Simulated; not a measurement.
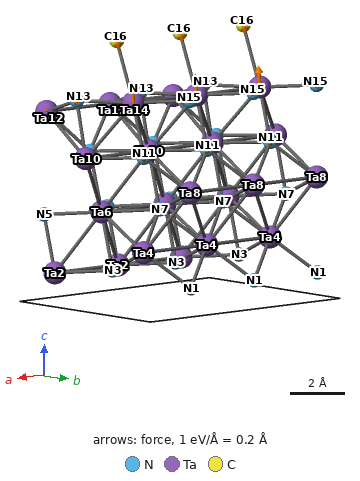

Starting geometry of a slab of composition Ta$_{7}$CN$_{8}$ (cut from the P6_3/mmc phase) with the computed forces as orange arrows. The picture is a ball-and-stick view of the 3 × 1 repeat of the cell, outlined in the plane, without the vacuum (origin shifted), seen from a free direction.

Case: C put at a hollow N-N-Ta site. The slab is the (1 0 1) face of TaN with C on it. 7 atoms are held fixed.

Computed with DFT r2SCAN, scalar-relativistic, plane waves, PAW.

The input:
```yaml
crystal:
  lattice:
    - [2.9016586662, 0.0, 0.0]
    - [-1.4508293331, 6.4050584019, 0.0]
    - [0.0, 0.0, 26.3195413385]
  atoms:
    - { symbol: "N", position: [0.157067602, 0.314135204, 0.3229539562] }
    - { symbol: Ta, position: [0.7884811224, 0.5769622448, 0.3302724541] }
    - { symbol: "N", position: [0.4198946427, 0.8397892855, 0.3375909521] }
    - { symbol: Ta, position: [0.5769622447, 0.1539244895, 0.3741834417] }
    - { symbol: "N", position: [0.7340298468, 0.4680596935, 0.4107759314] }
    - { symbol: Ta, position: [0.3654433671, 0.7308867343, 0.4180944293] }
    - { symbol: "N", position: [0.9968568875, 0.993713775, 0.4254129273] }
    - { symbol: Ta, position: [0.1530563564, 0.3059272159, 0.4604908544] }
    - { symbol: "N", position: [0.3067625515, 0.6130445302, 0.501818803] }
    - { symbol: Ta, position: [0.9445659885, 0.8892228714, 0.5064248189] }
    - { symbol: "N", position: [0.5780529231, 0.156039491, 0.5115566447] }
    - { symbol: Ta, position: [0.7477721333, 0.4951352718, 0.5606124554] }
    - { symbol: "N", position: [0.899438564, 0.7991237771, 0.5871481545] }
    - { symbol: Ta, position: [0.525672443, 0.050738463, 0.5869366797] }
    - { symbol: "N", position: [0.1530601942, 0.3057388756, 0.5935184365] }
    - { symbol: C, position: [0.4415165237, 0.882995339, 0.671027386] }
basis:
  ecutwfc: 500
kpoints:
  mp_grid: { grid: [10, 5, 1] }
hamiltonian:
  xc: r2scan
scf:
  occupations: { method: gaussian, width: 0.1 }
output:
  forces: true
  eigenvalues: true
  write_density: true
  write_potential: true
  elf: true
  volumetric_format: npy
relax:
  adjacent_minimum: "off"
  f_tol: 0.03
  max_steps: 70
  constraints: [{ sites: [0, 1, 2, 3, 4, 5, 6] }]
efield:
  axis: 3
  dipole_correction: true
  ramp_width: 0.04
```

Run as
```bash
dft run input.yaml --threads 4 --pin off --max-ram 10240MiB --backend cpu --events-out ev --progress --plain --runs-dir out
```

Question: What follows when this structure is relaxed?

Answer: It isn't relaxed: the largest force vector, on Ta14, is 4.10 eV/Å. The final displacements follow the starting forces only in part (cosine between the two patterns 0.38). The energy falls by 2.970 eV per cell of the calculation in 18 accepted moves (21 points after the start). The largest force component goes from 4.1 to 0.026 eV/Å. The line search rejected the trial steps at points 2, 16 of the run, counted from 0. 1 step only repeated the SCF at the same geometry. The atom that moves furthest is C16 (1.91 Å at 78° to the normal (−c side)). Largest moves by element: C 1.91 Å, Ta 0.47 Å, N 0.28 Å. The cell doesn't change. Among the contacts that change: Ta14–C16 3.804 → 1.997 Å, Ta14–C16 (another image) 2.460 → 1.997 Å, Ta10–Ta14 2.769 → 3.207 Å, N11–Ta14 2.095 → 2.467 Å. New bonds form, among them: Ta14–C16 (3.80 → 2.00 Å). Among the angles between lasting bonds that change: Ta10–N13–Ta14 78.6° → 94.6°, Ta10–N13–Ta14 78.6° → 94.4°, Ta10–N11–Ta14 79.2° → 87.5°. The run may lie on a higher electronic state than the lowest, so the end point isn't shown to be the ground-state structure.

Limits of the set-up: the cell has an odd number of electrons but was run without spin polarisation; the periodic images lie only 2.9 Å apart, so the values are limited by the cell's size.

The r2SCAN relaxation behind this (16 atoms in its input) took 13 min of wall time on 4 threads of Intel Xeon 6975P-C (Granite Rapids), with a peak memory of 3.1 GiB. The host was shared, so the time is rough. The program was a development build.
